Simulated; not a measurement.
# SrO2: a listed cell, distorted in several ways

How do energy, forces, pressure and gap of SrO2 change under further strains and shifts, swapped elements? Each case is one self-consistent run.

Program: an electronic-structure code. Level of theory: DFT PBE, scalar-relativistic, plane waves, PAW. These are calculated values, not measurements.

1 further run of the same task is left out (set aside as unsound or not needed).

**1. The system as given**

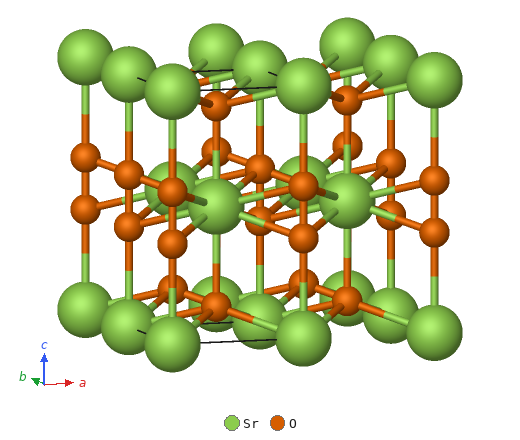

The starting structure, seen slightly off an axis (strontium green, oxygen orange). 2×2×1 cells are drawn. Atoms on the faces are drawn again on the opposite ones. The cell drawn here is the conventional one.

Coordinates:

```
CELL_PARAMETERS angstrom
-1.77500 1.77500 3.27500
1.77500 -1.77500 3.27500
1.77500 1.77500 -3.27500
ATOMIC_POSITIONS crystal
Sr 0.00000 0.00000 0.00000
O 0.39700 0.39700 0.00000
O 0.60300 0.60300 0.00000
```

The structure comes from the Crystallography Open Database.

**2. One element swapped, cell strained: Sr → Ca, first probe**

The change: Ca takes all sites of Sr, and lengths are scaled by 0.965 as a first guess of the size; strain xx, yy, zz, yz, xz, xy = +1.5, +1.5, -4.5, +0.0, +0.0, +0.0 %; atoms moved by 0.25 Å root mean square, at most 0.31 Å.

input.yaml

```yaml
crystal:
  lattice:
    - [-1.7382164633, 1.7382164633, 3.0174822431]
    - [1.7382164633, -1.7382164633, 3.0174822431]
    - [1.7382164633, 1.7382164633, -3.0174822431]
  atoms:
    - { symbol: Ca, position: [0.0, 0.0, 0.0] }
    - { symbol: O, position: [0.3502540125, 0.3502540125, 0.0] }
    - { symbol: O, position: [0.6497459875, 0.6497459875, 0.0] }
basis:
  ecutwfc: 420
kpoints:
  mp_grid: { grid: [8, 8, 8] }
hamiltonian:
  xc: pbe
scf:
  occupations: { method: gaussian, width: 0.1 }
output:
  forces: true
  stress: true
  eigenvalues: true
```

Run with:

```
$ dft run input.yaml --threads 1 --pin off --max-ram 1331MiB --backend cpu --events-out ev --progress --plain --runs-dir out
```

Log (excerpt; [...] marks lines left out):

```text
Warning: RAYON_NUM_THREADS=1 ignored (pool sized by the plan → 1); use --threads N
[...]
Pseudopotentials: kind: paw
Pseudopotential: Ca, paw, valence charge 10, recommended cutoff 420 eV (normal), Ca.paw
Pseudopotential: O, paw, valence charge 6, recommended cutoff 420 eV (normal), O.paw
Functional definition: PBE
[...]
Crystal: 3 atoms, lattice volume = 36.468 Å³
Basis set: ecut = 420 eV, 739 PW (Γ), exchange–correlation on 54×54×54 points (8 copies of the dense FFT grid, shifted against one another)
Bands: 15, of which v1, the nominal top of the filled ones, is band 11 counted from 1 (10 counted from 0)
Symmetry: 16 space group operations
Space group: I4/mmm (ITA 139), of the structure as read, at distance tolerance 3.3e-5 Å
k-points: 59 of 512
[...]
SCF iter   1: F=—  HF=-2951.069094 eV  |F-HF|=—  |Δ(HF+E_count)|=         —  Δρ=1.57e-2  dr2=3.72e-2  ethr=1.77e-3  ⟨swp⟩=6.3  Hψ=5354  notcnv=0
[...]
SCF iter   6: F=-2951.058603 eV  HF=-2951.058603 eV  |F-HF|=5.38e-9  |Δ(HF+E_count)|=   1.96e-7  Δρ=5.35e-6  dr2=8.40e-9  ethr=4.55e-10  ⟨swp⟩=4.6  Hψ=3573  notcnv=0
[...]
SCF converged after 6 iterations
Free energy (F): -2951.058603 eV
[...]
E sigma→0 (E₀):  -2951.057480 eV
Entropy (-TS):   -0.002245 eV (-0.748 meV/atom)
Fermi energy:    7.665167 eV
[...]
--- Forces (eV/Å), atoms counted from 1 ---
  atom   1  Ca     0.00000000     0.00000000     0.00000000
  atom   2  O     -0.00000000    -0.00000000     5.27723070
  atom   3  O      0.00000000     0.00000000    -5.27723070
[...]
--- Stress (GPa, compression-positive) ---
        0.202991       0.000000       0.000000
        0.000000       0.202991      -0.000000
       -0.000000      -0.000000       0.305048
  P = ⅓ Tr σ = 0.2370 GPa (2.370 kbar)
--- Band table (eV; the first three rows and the last of 59) ---
  k-point 0: bands = ["-31.3242", "-12.5727", "-12.1851", "-12.1851", "-11.3309", "-7.3352", "1.8397", "5.4108", "5.4108", "5.6602", "5.6602", "9.0940", "12.2360", "12.4324", "14.4625"]
[...]
```

Wall time 0.91 s (1 thread of an x86-64 CPU, shared host); peak memory 0.35 GiB.

**3. One element swapped, cell strained: Sr → Ca**

input.yaml, as its differences from that of step 2:

```diff
@@ -12,3 +12,3 @@
 kpoints:
-  mp_grid: { grid: [8, 8, 8] }
+  mp_grid: { grid: [14, 14, 14] }
 hamiltonian:
@@ -16,3 +16,3 @@
 scf:
-  occupations: { method: gaussian, width: 0.1 }
+  occupations: { method: gaussian, width: 0.01 }
 output:
@@ -21 +21,2 @@
   eigenvalues: true
+  populations: true
```

Run with:

```
$ dft run input.yaml --threads 1 --pin off --max-ram 1331MiB --backend cpu --events-out ev --progress --plain --runs-dir out
```

Log (excerpt; [...] marks lines left out):

```text
Warning: RAYON_NUM_THREADS=1 ignored (pool sized by the plan → 1); use --threads N
[...]
[... 4 set-up lines as earlier in the session ...]
[...]
Crystal: 3 atoms, lattice volume = 36.468 Å³
Basis set: ecut = 420 eV, 739 PW (Γ), exchange–correlation on 54×54×54 points (8 copies of the dense FFT grid, shifted against one another)
Bands: 15, of which v1, the nominal top of the filled ones, is band 11 counted from 1 (10 counted from 0)
[... 2 set-up lines as earlier in the session ...]
k-points: 244 of 2744
[...]
SCF iter   1: F=—  HF=-2951.068979 eV  |F-HF|=—  |Δ(HF+E_count)|=         —  Δρ=1.59e-2  dr2=3.78e-2  ethr=1.77e-3  ⟨swp⟩=6.9  Hψ=23204  notcnv=0
[...]
SCF converged after 6 iterations
Free energy (F): -2951.058107 eV
[...]
E sigma→0 (E₀):  -2951.058107 eV
Fermi energy:    7.666981 eV
[...]
--- Forces (eV/Å), atoms counted from 1 ---
  atom   1  Ca     0.00000000     0.00000000    -0.00000000
  atom   2  O      0.00000000     0.00000000     5.32832925
  atom   3  O      0.00000000    -0.00000000    -5.32832925
[...]
--- Stress (GPa, compression-positive) ---
        0.214780       0.000000       0.000000
        0.000000       0.214780       0.000000
        0.000000       0.000000       0.120177
  P = ⅓ Tr σ = 0.1832 GPa (1.832 kbar)
--- Band table (eV; the first three rows and the last of 244) ---
  k-point 0: bands = ["-31.3285", "-12.5773", "-12.1887", "-12.1887", "-11.3307", "-7.3341", "1.8373", "5.4129", "5.4129", "5.6622", "5.6622", "9.0918", "12.2345", "12.4318", "14.4602"]
[...]
--- Löwdin populations: 3 sites ---
  site symbol       q [e]
     0     Ca      8.2668
     1      O      6.7446
     2      O      6.7446
  spilling = 0.011092 (of n_electrons = 22.000000)
```

It took 3.9 s on 1 thread of an x86-64 CPU, shared host; peak memory 0.43 GiB.

Per atom:

```
atom  Löwdin electrons
 Ca1              8.27
  O2              6.74
  O3              6.74
```

The Löwdin counts miss 0.24 of the 22 electrons, which the atomic orbitals do not span, so they are no charges.

**4. A distortion of lower symmetry**

The change: strain xx, yy, zz, yz, xz, xy = +0.0, +6.9, +3.7, +0.0, +0.0, +6.0 %; atoms moved by 0.06 Å root mean square, at most 0.08 Å.

input.yaml

```yaml
crystal:
  lattice:
    - [-1.66777225, 1.7911525, 3.394996]
    - [1.66777225, -1.7911525, 3.394996]
    - [1.88077225, 2.0041525, -3.394996]
  atoms:
    - { symbol: Sr, position: [-0.0078537758, -0.0078537758, 0.0] }
    - { symbol: O, position: [0.3920046996, 0.3920046996, 0.0] }
    - { symbol: O, position: [0.6158490763, 0.6158490763, 0.0] }
basis:
  ecutwfc: 420
kpoints:
  mp_grid: { grid: [12, 12, 12] }
hamiltonian:
  xc: pbe
scf:
  occupations: { method: gaussian, width: 0.02 }
output:
  forces: true
  stress: true
  eigenvalues: true
  populations: true
```

Run with:

```
$ dft run input.yaml --threads 1 --pin off --max-ram 1331MiB --backend cpu --events-out ev --progress --plain --runs-dir out
```

Log (excerpt; [...] marks lines left out):

```text
Warning: RAYON_NUM_THREADS=1 ignored (pool sized by the plan → 1); use --threads N
[...]
[... 1 set-up line as earlier in the session ...]
Pseudopotential: Sr, paw, valence charge 10, recommended cutoff 420 eV (normal), Sr.paw
[... 2 set-up lines as earlier in the session ...]
[...]
Crystal: 3 atoms, lattice volume = 45.569 Å³
Basis set: ecut = 420 eV, 885 PW (Γ), exchange–correlation on 60×60×60 points (8 copies of the dense FFT grid, shifted against one another)
Bands: 15, of which v1, the nominal top of the filled ones, is band 11 counted from 1 (10 counted from 0)
Symmetry: 2 space group operations
Space group: C2 (ITA 5), of the structure as read, at distance tolerance 3.6e-5 Å
k-points: 476 of 1728 (time reversal used)
[...]
SCF iter   1: F=—  HF=-4679.631899 eV  |F-HF|=—  |Δ(HF+E_count)|=         —  Δρ=4.16e-3  dr2=6.25e-3  ethr=1.77e-3  ⟨swp⟩=7.1  Hψ=49768  notcnv=0
[...]
SCF converged after 6 iterations
Free energy (F): -4679.634567 eV
[...]
E sigma→0 (E₀):  -4679.634567 eV
Fermi energy:    8.866382 eV
[...]
--- Forces (eV/Å), atoms counted from 1 ---
  atom   1  Sr     0.00000000    -0.00000000     0.09730325
  atom   2  O      0.00000000    -0.00000000     0.32116141
  atom   3  O      0.00000000     0.00000000    -0.41847714
[...]
--- Stress (GPa, compression-positive) ---
        0.485756      -4.071965      -0.000000
       -4.071965      -6.150839       0.000000
       -0.000000       0.000000      -2.930702
  P = ⅓ Tr σ = -2.8653 GPa (-28.653 kbar)
--- Band table (eV; the first three rows and the last of 476) ---
  k-point 0: bands = ["-26.3039", "-13.0886", "-8.1911", "-8.1856", "-8.1157", "-6.9584", "1.2243", "3.9019", "4.3076", "5.9426", "6.7746", "11.1371", "11.8180", "11.9240", "14.8870"]
[...]
--- Löwdin populations: 3 sites ---
  site symbol       q [e]
     0     Sr      8.2551
     1      O      6.7341
     2      O      6.7413
  spilling = 0.012248 (of n_electrons = 22.000000)
```

Wall time 14 s (1 thread of an x86-64 CPU, shared host); peak memory 0.62 GiB.

Per atom:

```
atom  Löwdin electrons
 Sr1              8.26
  O2              6.73
  O3              6.74
```

The Löwdin counts miss 0.27 of the 22 electrons, which the atomic orbitals do not span, so they are no charges.

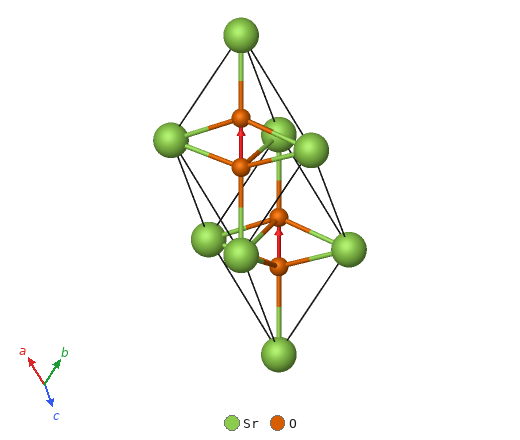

The distorted cell with the forces as red arrows; the longest stands for 0.42 eV/Å.

**5. A change within a subgroup**

Against the listed cell: strain xx, yy, zz, yz, xz, xy = +5.4, +5.4, +2.4, -1.8, +1.8, +1.5 %; atoms moved by 0.03 Å root mean square, at most 0.04 Å.

input.yaml

```yaml
crystal:
  lattice:
    - [-1.78320325, 1.78320325, 3.28819525]
    - [1.90418175, -1.90418175, 3.41933225]
    - [1.83769575, 1.95867425, -3.35376375]
  atoms:
    - { symbol: Sr, position: [0.0, 0.0, 0.0] }
    - { symbol: O, position: [0.3966840546, 0.4059811614, 0.0] }
    - { symbol: O, position: [0.6033159454, 0.5940188386, 0.0] }
basis:
  ecutwfc: 420
kpoints:
  mp_grid: { grid: [12, 12, 12] }
hamiltonian:
  xc: pbe
scf:
  occupations: { method: gaussian, width: 0.02 }
output:
  forces: true
  stress: true
  eigenvalues: true
```

Run with:

```
$ dft run input.yaml --threads 1 --pin off --max-ram 1331MiB --backend cpu --events-out ev --progress --plain --runs-dir out
```

Log (excerpt; [...] marks lines left out):

```text
Warning: RAYON_NUM_THREADS=1 ignored (pool sized by the plan → 1); use --threads N
[...]
[... 4 set-up lines as earlier in the session ...]
[...]
Crystal: 3 atoms, lattice volume = 46.918 Å³
Basis set: ecut = 420 eV, 921 PW (Γ), exchange–correlation on 60×60×60 points (8 copies of the dense FFT grid, shifted against one another)
Bands: 15, of which v1, the nominal top of the filled ones, is band 11 counted from 1 (10 counted from 0)
Symmetry: 4 space group operations
Space group: C2/m (ITA 12), of the structure as read, at distance tolerance 3.6e-5 Å
k-points: 476 of 1728
[...]
SCF iter   1: F=—  HF=-4679.145862 eV  |F-HF|=—  |Δ(HF+E_count)|=         —  Δρ=4.23e-3  dr2=8.53e-3  ethr=1.77e-3  ⟨swp⟩=7.2  Hψ=50403  notcnv=0
[...]
SCF iter   6: F=-4679.149365 eV  HF=-4679.149365 eV  |F-HF|=2.25e-8  |Δ(HF+E_count)|=   9.55e-7  Δρ=1.05e-5  dr2=3.01e-8  ethr=4.55e-10  ⟨swp⟩=5.1  Hψ=42347  notcnv=0
[...]
SCF converged after 6 iterations
Free energy (F): -4679.149365 eV
[...]
E sigma→0 (E₀):  -4679.149365 eV
Fermi energy:    9.140182 eV
[...]
--- Forces (eV/Å), atoms counted from 1 ---
  atom   1  Sr     0.00000000     0.00000000     0.00000000
  atom   2  O      0.05003522    -0.05003522    -6.58955356
  atom   3  O     -0.05003522     0.05003522     6.58955356
[...]
--- Stress (GPa, compression-positive) ---
       -7.699442      -0.717964      -1.575814
       -0.717964      -7.699442       1.575814
       -1.575814       1.575814      23.866583
  P = ⅓ Tr σ = 2.8226 GPa (28.226 kbar)
--- Band table (eV; the first three rows and the last of 476) ---
  k-point 0: bands = ["-26.7868", "-15.6872", "-8.6611", "-8.6497", "-8.6126", "-5.9789", "0.6065", "2.6611", "2.7421", "6.9571", "7.1490", "11.0921", "11.1691", "13.9161", "14.3678"]
[...]
```

Run time: 7.6 s. Hardware: 1 thread of an x86-64 CPU, shared host; peak memory 0.58 GiB.

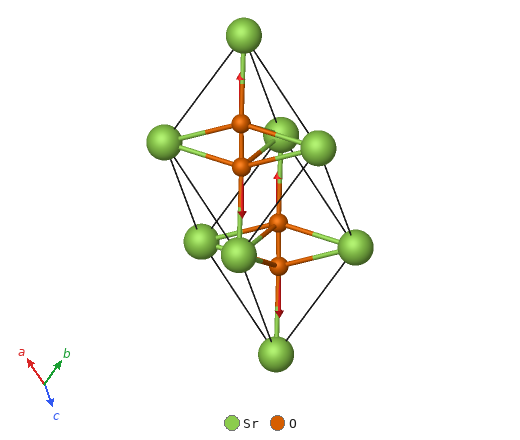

The distorted cell with the forces as red arrows; the longest stands for 6.59 eV/Å.

**6. Summary of results**

| step | case | energy (meV/atom) | pressure (GPa) | largest force (eV/Å) | gap on the mesh (eV) |
| --- | --- | --- | --- | --- | --- |
| 3 | one element swapped, cell strained: Sr → Ca | n/a | 0.2 | 5.33 | 0.15 |
| 4 | a distortion of lower symmetry | +0.0 | -2.9 | 0.42 | 2.69 |
| 5 | a change within a subgroup | +161.7 | 2.8 | 6.59 | 1.96 |

Energies are counted from step 4, with the smearing taken to zero. Other atoms or functionals have another zero of energy (n/a). 

What this shows: Among the distorted cells of the listed formula and level the largest force, 6.59 eV/Å, comes in step 5, shared by 2 atoms. Among the distorted cells of the listed formula and level the gap runs from 1.96 eV to 2.69 eV.

These are semilocal Kohn-Sham gaps, which aren't the measured quantity. Such gaps usually fall short of the measured ones.
